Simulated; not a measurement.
Consider this structure.

```cif
data_structure
_symmetry_space_group_name_H-M 'I 4/m m m'
_symmetry_Int_Tables_number 139
_cell_length_a 4.3468
_cell_length_b 4.3468
_cell_length_c 13.0774
_cell_angle_alpha 90.000
_cell_angle_beta 90.000
_cell_angle_gamma 90.000
_cell_volume 247.10
loop_
_atom_site_label
_atom_site_type_symbol
_atom_site_symmetry_multiplicity
_atom_site_Wyckoff_symbol
_atom_site_fract_x
_atom_site_fract_y
_atom_site_fract_z
_atom_site_occupancy
Pb1 Pb 4 e 0.50000 0.50000 0.14090 1
Se1 Se 4 e 0.00000 0.00000 0.14584 1
```

Work out the structure from the coordinates.

Answer. The formula is PbSe. The atoms follow space group I4/mmm (No. 139); the Bravais lattice is body-centred tetragonal. Counting shared atoms by their share gives 4 Pb, 4 Se, or 8 atoms. Pb is linked to five Se in a distorted square pyramidal arrangement at 2.79 to 3.07 Å. The coordination shell of Se holds five Pb in a distorted square pyramidal arrangement at 2.79 to 3.07 Å. The contacts within bonding distance build PbSe layers parallel to (001).

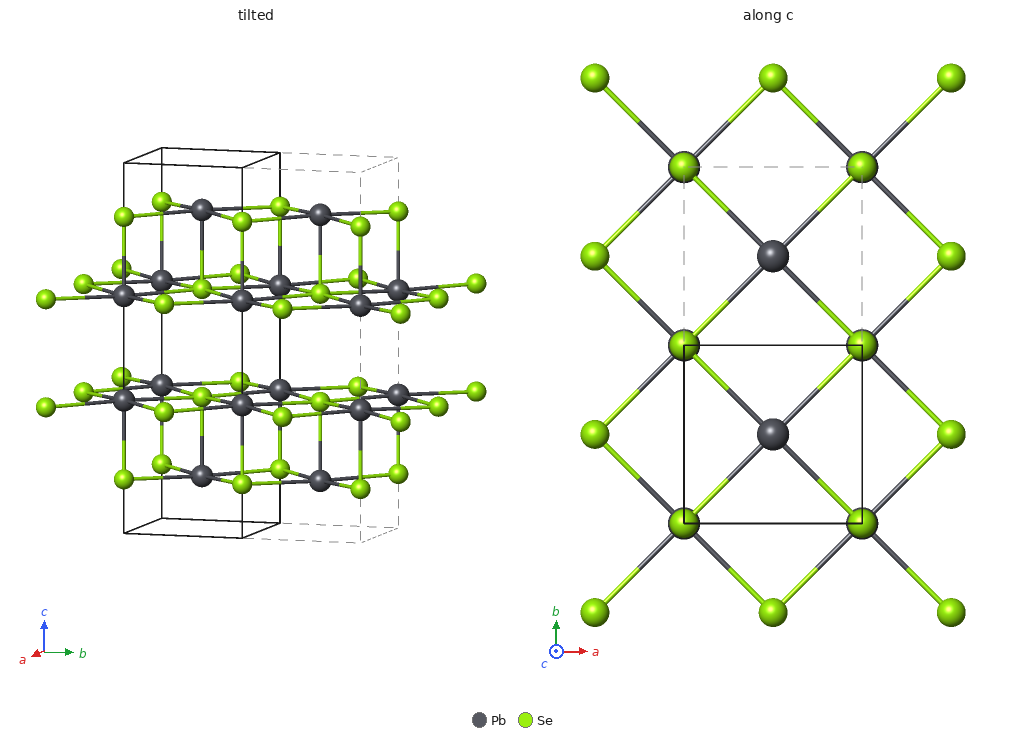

Structure drawing (ball-and-stick), viewed slightly off an axis and along the c axis. The solid frame is a single conventional unit cell within a 1×2×1 block. Some neighbours outside the box are added. Colours: lead dark grey, selenium green.

The structure was taken from a structure listed in the Materials Project. Earlier steps of the study may have refined or changed the cell and positions. It was set up as input for a calculation with the program.

The run behind this (4 atoms in its input) was stopped at its time limit after 17 min of wall time on 2 threads of Arm Neoverse N1, with a peak memory of 2.4 GiB. The command was `dft run input.yaml --threads 2 --pin off --max-ram 3686MiB --backend cpu --events-out ev --progress --plain --runs-dir out`. The host was shared, so the time is rough. The program was a development build.
